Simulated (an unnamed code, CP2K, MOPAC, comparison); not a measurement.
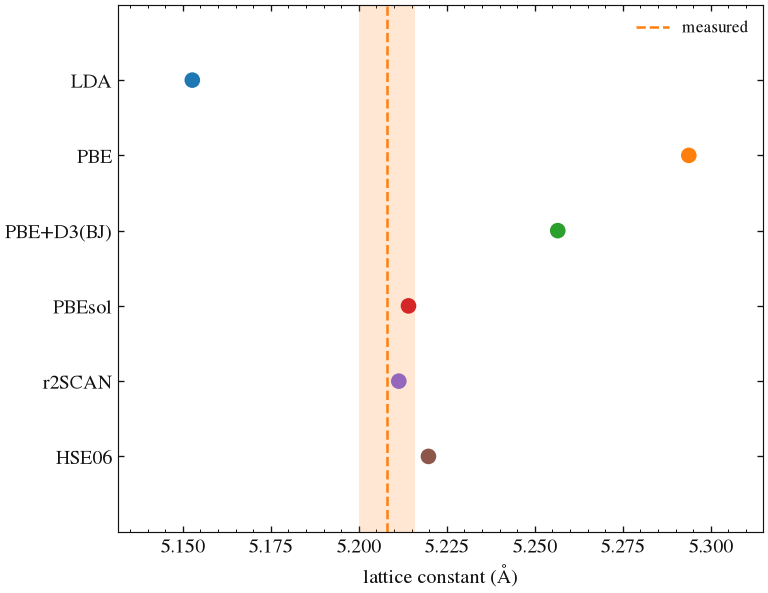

Method: density functional and related methods for the ideal system with static nuclei, beside a published experiment (unnamed code).

Figure. Lattice constant c (P6_3mc, standard setting) by several levels of theory beside the measured value for ZnO (wurtzite), space group P6_3mc (No. 186). The band shows the stated uncertainty of the measurement.

The measurement: powder XRD, Le Bail fit; ZnOA, from ammonium zincate bath, annealed at 160 C, crystallite size about 47 nm.

Settings: LDA: 420 eV, k mesh 9×9×6, own relaxed cell; PBE: 420 eV, k mesh 9×9×6, own relaxed cell; PBE+D3(BJ): 420 eV, k mesh 9×9×6, own relaxed cell; PBEsol: 420 eV, k mesh 9×9×6, own relaxed cell; r2SCAN: 500 eV, k mesh 9×9×6, own relaxed cell; HSE06: 420 eV, k mesh 6×6×4, own relaxed cell.

The measured value is 5.208 ± 0.008 Å. Within the uncertainty of the measurement: PBEsol; r2SCAN. From nearest to farthest: r2SCAN 5.211 (+0.1 %); PBEsol 5.214 (+0.1 %); HSE06 5.220 (+0.2 %); PBE+D3(BJ) 5.257 (+0.9 %); LDA 5.153 (−1.1 %); PBE 5.294 (+1.6 %) (values in Å). The measurement lies within the span of the levels: LDA falls short and PBE overshoots, the usual pattern of over- and underbinding.

Caveats: about the measurement and the calculation: same lattice constant of the same wurtzite phase, measured on a powder against a static cell; runs made as convergence tests (coarser mesh, lower cutoff, thinner slab) are left out here.

Notes kept with the whole set of runs made for this paper; some concern runs or levels that aren't shown here:
- Warning in the output of PBE, cutoff lowered to 240 eV probe on 6×6×4, PBE, cutoff lowered to 240 eV prerelax on 9×9×4, PBE, cutoff lowered to 240 eV relax on 12×12×8, PBE, cutoff lowered to 240 eV tight on 12×12×8: Warning: basis.ecutwfc = 240 eV is below the records' recommended 420 eV, and the density's cutoff is lower with it unless basis.ecutrho_ratio is high enough to keep the records' density cutoff: compare with a run at a higher cutoff
- Levels with a program named in square brackets are cheap methods (force fields, semi-empirical and tight-binding models, small bases), run as shipped; force fields were fitted by their makers to measured properties of such substances, so their agreement is no prediction.
- The levels marked 'coarse k mesh' or 'cutoff lowered' are unconverged on purpose, to show what the saving costs.
- The runs used are flagged as follows: the cutoff lies below the one recommended for the datasets (PBE, cutoff lowered to 240 eV probe on 6×6×4, PBE, cutoff lowered to 240 eV prerelax on 9×9×4, PBE, cutoff lowered to 240 eV relax on 12×12×8, PBE, cutoff lowered to 240 eV tight on 12×12×8).
- Finished on this crystal but giving none of the quantities compared: dielectric-dependent PBE0, LC-wPBE, Hartree-Fock, r2SCANh.
- A r2SCAN run 'dielectric' ended as timeout; a repeat with other settings finished and is the one used.
- A PBE run 'phonons by linear response' ended as crashed; a repeat with other settings finished and is the one used.

Cost (wall time, on 1 to 4 threads of various Arm Neoverse and Intel Xeon processors): PBEsol single point in the unnamed code, 1 s on 2 threads; PBE single point in the unnamed code (9 runs), 1.4 to 2.6 s each on 1 to 2 threads; LDA cell relaxation in the unnamed code (2 runs), 9.4 to 19 s each on 2 threads; HSE06 single point in the unnamed code, 2.1 min on 4 threads; HSE06 cell relaxation in the unnamed code, 8.2 min on 4 threads. The times give a sense of scale, and aren't a controlled comparison. The hosts were shared, so the times are rough. The unnamed code was a development build.
